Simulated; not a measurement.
# Energy of BaTe along an even scaling of the cell

System: BaTe (2 atoms in the cell).
Method: DFT, PBEsol, PAW with the program's default frozen-core files, scalar-relativistic; elastic constants from stresses of strained cells, no spin polarisation.

The 7 runs differ only in the geometry, by an even scaling of the cell at fixed fractional positions. The structure derives from an entry of the Crystallography Open Database.

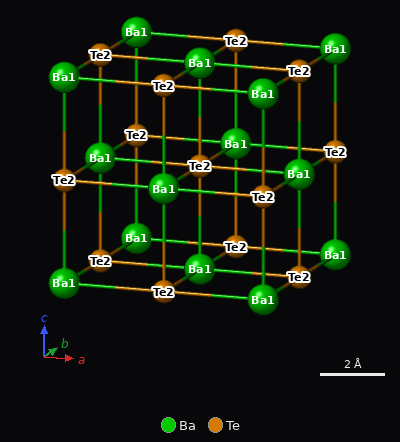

Figure 1. The structure of run 4 (ball-and-stick view of the cell 4 times as large as that of the calculation, set on its symmetry axes, seen slightly off an axis; atoms are numbered from 1 in the order of the input).

## Input of run 4
```yaml
crystal:
  lattice:
    - [0.0, 3.35753638417, 3.35753638417]
    - [3.35753638417, 0.0, 3.35753638417]
    - [3.35753638417, 3.35753638417, 0.0]
  atoms:
    - { symbol: Ba, position: [0.0, 0.0, 0.0] }
    - { symbol: Te, position: [0.5, 0.5, 0.5] }
kpoints:
  mp_grid: { grid: [6, 6, 6] }
scf:
  occupations: { method: fixed }
hamiltonian:
  xc: pbesol
  pseudopotentials: { kind: paw }
elastic:
  mode: relaxed_ion
  stencil: two_point
  amplitude: 0.005
```

Command:
```bash
dft run input.yaml --threads 1 --pin off --max-ram 3072MiB --backend cpu --events-out ev --progress --plain --runs-dir out
```

Lattice vectors (Å) and fractional positions of run 4:
```
   0.000000    3.357536    3.357536
   3.357536    0.000000    3.357536
   3.357536    3.357536    0.000000
Ba  0.000000  0.000000  0.000000
Te  0.500000  0.500000  0.500000
```

Run 3 differs from it as follows:
```diff
-    - [0.0, 3.35753638417, 3.35753638417]
-    - [3.35753638417, 0.0, 3.35753638417]
-    - [3.35753638417, 3.35753638417, 0.0]
+    - [0.0, 3.29634383989, 3.29634383989]
+    - [3.29634383989, 0.0, 3.29634383989]
+    - [3.29634383989, 3.29634383989, 0.0]
```

## Results, with one run withheld

```csv
run,volume per atom (Å³),"free energy per atom, from the lowest run given (meV)",pressure (GPa),gap on the mesh (eV)
1,32.175,355.92,14.96,0.70
2,34.228,197.57,9.99,0.92
3,35.818,?,?,?
4,37.850,45.07,3.99,1.22
5,39.608,12.87,1.96,1.34
6,40.618,3.62,0.99,1.40
7,41.831,0.00,−0.01,1.46
```

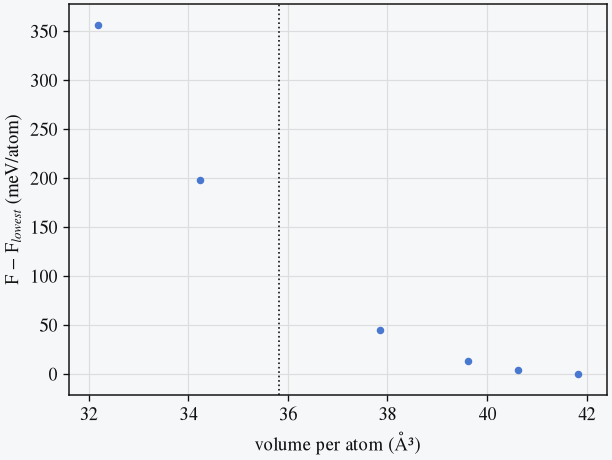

Figure 2. Free energy per atom of the runs given; the dotted line marks run 3.

What should run 3 give?

A cubic polynomial in V^(−2/3) (the Birch–Murnaghan form), fitted to the 6 runs given, misses them by at most 0.02 meV per atom. With x = V^(−2/3) − 0.08935 Å⁻², it reads F = 55.928 + 17763 x + 1.4276e+06 x² + 2.6713e+06 x³ (meV per atom). At run 3 it gives 113.85 meV per atom, and the run itself gives 113.84. The slope of the fit gives a pressure −dF/dV of 6.99 GPa there, and the run prints 6.99 GPa. The fit has its minimum at 41.808 Å³ per atom, where V d²F/dV² gives 32.3 GPa: the bulk modulus at this level, since symmetry fixes the shape and the positions. The gap on the mesh goes, without turning, from 0.70 eV in run 1 to 1.46 eV in run 7; run 3 has 1.06 eV. These are gaps of this functional on this mesh, which can miss the band edges; they aren't the measured gap.

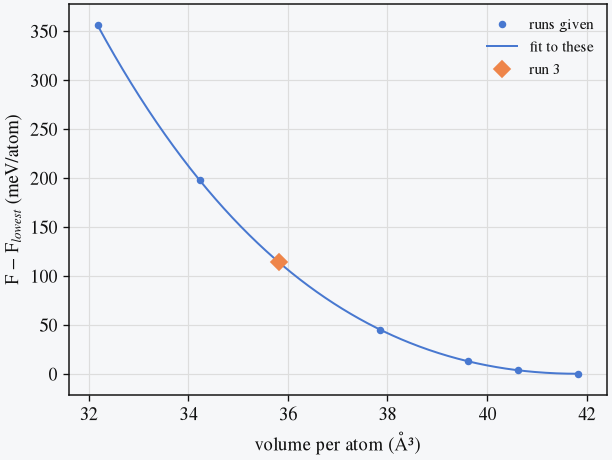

Figure 3. The fit and the withheld run.

## Output, shortened to warnings, some set-up lines, iterations and results (run 3)
```
Basis set: ecut = 420 eV, 1411 PW (Γ), exchange–correlation on 64×64×64 points (8 copies of the dense FFT grid, shifted against one another)
Symmetry: 48 space group operations
k-points: 16 of 216
Initial density: superposition of atomic densities (neutral atoms: chi_scale 0, normalization atom), corrected by the library's trained network
[...]
SCF iter   1: F=—  HF=-12767.484057 eV  |F-HF|=—  |Δ(HF+E_count)|=         —  Δρ=2.20e-3  dr2=6.75e-3  ethr=1.77e-3  ⟨swp⟩=5.6  Hψ=1313  notcnv=0  defer=22
SCF iter   2: F=—  HF=-12767.481125 eV  |F-HF|=—  |Δ(HF+E_count)|=   2.93e-3  Δρ=8.29e-4  dr2=3.14e-4  ethr=2.60e-5  ⟨swp⟩=3.1  Hψ=616  notcnv=0  defer=28
SCF iter   3: F=—  HF=-12767.481173 eV  |F-HF|=—  |Δ(HF+E_count)|=   4.79e-5  Δρ=4.02e-4  dr2=6.83e-5  ethr=1.21e-6  ⟨swp⟩=2.1  Hψ=426  notcnv=0  defer=28
SCF iter   4: F=—  HF=-12767.481203 eV  |F-HF|=—  |Δ(HF+E_count)|=   2.96e-5  Δρ=3.56e-5  dr2=5.88e-7  ethr=2.63e-7  ⟨swp⟩=2.0  Hψ=330  notcnv=0  defer=20
SCF iter   5: F=—  HF=-12767.481204 eV  |F-HF|=—  |Δ(HF+E_count)|=   1.54e-6  Δρ=3.78e-6  dr2=5.49e-9  ethr=2.26e-9  ⟨swp⟩=2.2  Hψ=479  notcnv=0  defer=6
[... 29 lines ...]
SCF iter   2: F=—  HF=-12767.481144 eV  |F-HF|=—  |Δ(HF+E_count)|=   2.99e-6  Δρ=1.88e-5  dr2=5.42e-9  ethr=8.41e-11  ⟨swp⟩=1.0  Hψ=782  notcnv=0  defer=50
SCF iter   3: F=—  HF=-12767.481145 eV  |F-HF|=—  |Δ(HF+E_count)|=   1.31e-6  Δρ=2.53e-7  dr2=7.36e-11  ethr=2.08e-11  ⟨swp⟩=1.5  Hψ=807  notcnv=0  defer=50
SCF iter   4: F=—  HF=-12767.481145 eV  |F-HF|=—  |Δ(HF+E_count)|=  7.46e-11  Δρ=5.22e-8  dr2=1.15e-12  ethr=2.83e-13 (applied; sched 1.00e-12)  ⟨swp⟩=2.7  Hψ=1339  notcnv=0  …
SCF iter   5: F=-12767.481145 eV  HF=-12767.481145 eV  |F-HF|=3.64e-12  |Δ(HF+E_count)|=  1.82e-12  Δρ=7.13e-9  dr2=1.57e-14  ethr=1.00e-12  ⟨swp⟩=5.0  Hψ=3299  notcnv=0
SCF 5 converged in 5 iterations: F = -12767.481145 eV  dr2 = 1.57e-14
SCF converged after 9 iterations
Free energy (F): -12767.481204 eV
Harris-Foulkes:  -12767.481204 eV  (|F-HF|=0.00e0)
Internal energy: -12767.481204 eV  (E = F + TS)
E sigma→0 (E₀):  -12767.481204 eV
Fermi energy:    8.310108 eV
--- Per-component energies (eV) ---
  E_band       = -284.006198
  E_kinetic    = 354.918373
  E_local      = -1655.582398  (includes V_loc(G=0)·N_el)
  E_nonlocal   = -248.482225
  E_hartree    = 963.595087
  E_xc         = -293.130298
  E_vxc        = -243.622327  (∫ρ·V_xc dr)
  E_paw        = -9725.972620  (= ΣΔE_a)
  E_vpaw       = -418.427616  (= ΣTr[D̂ρ^β])
  E_aug_tail   = -0.000186  (compensation charges beyond the density's cutoff)
  E_ewald      = -2163.353186
  E_core_change = 0.526248  (= ΣΔE_core)
  E_smearing   = -0.000000  (= −TS)
  E_closure    = 0.000000  (closes the sum)
  Σ components = -12767.481204   (vs F -12767.481204, Δ=0.00e0)
--- Forces (eV/Å), atoms counted from 1 ---
  atom   1  Ba    -0.00000000     0.00000000    -0.00000000
  atom   2  Te     0.00000000    -0.00000000    -0.00000000
  max |Σ_I F_I| component: 3.15e-29 eV/Å
--- Stress (GPa, compression-positive) ---
        6.993451       0.000000       0.000000
        0.000000       6.993451       0.000000
       -0.000000      -0.000000       6.993451
  P = ⅓ Tr σ = 6.9935 GPa (69.935 kbar)
--- Elastic constants: 2 strain directions × 2 members + reference (group order 48) ---
  dense FFT box of the reference and of every strained cell: 32×32×32
  strains applied: 11, 23; error gains: componentwise 1.00 (the most a stress slope's error grows in a printed constant), spectral 1.73 (1 for all six strains in a standard setting)
  C = ∂σ_k/∂η_j (tension-positive GPa; Voigt order 11 22 33 23 13 12):
       153.804     13.926     13.926     -0.000      0.000     -0.000
        13.926    153.804     13.926     -0.000     -0.000      0.000
        13.926     13.926    153.804     -0.000      0.000     -0.000
         0.000     -0.000     -0.000      7.452      0.000     -0.000
         0.000     -0.000     -0.000     -0.000      7.452      0.000
        -0.000      0.000     -0.000     -0.000     -0.000      7.452
  reference stress σ⁰ (GPa):     -6.993     -6.993     -6.993      0.000     -0.000     -0.000
  C* (energy form; C + prestress term) asymmetry max|C*_kj − C*_jk| = 6.217e-15 GPa — a small one proves nothing (zero by symmetry where the batch's group is 432, −43m or m−3m); a large one is finite-difference/SCF noise where every solve meets its electron count
  moduli (Voigt/Reuss/Hill, GPa): K = 60.55/60.55/60.55   G = 32.45/11.60/22.02   E = 58.92   ν = 0.338
  mechanically stable: yes (min eigenvalue of sym C = 7.45 GPa)
[...]
```

Cost: 7 timed runs behind this (PBEsol elastic-constant; inputs of 2 atoms) took 5.9 to 7.5 s of wall time each (median 6.8 s), on one thread of Intel Xeon 6975P-C (Granite Rapids). The hosts were shared, so the times are rough. The program was a development build.
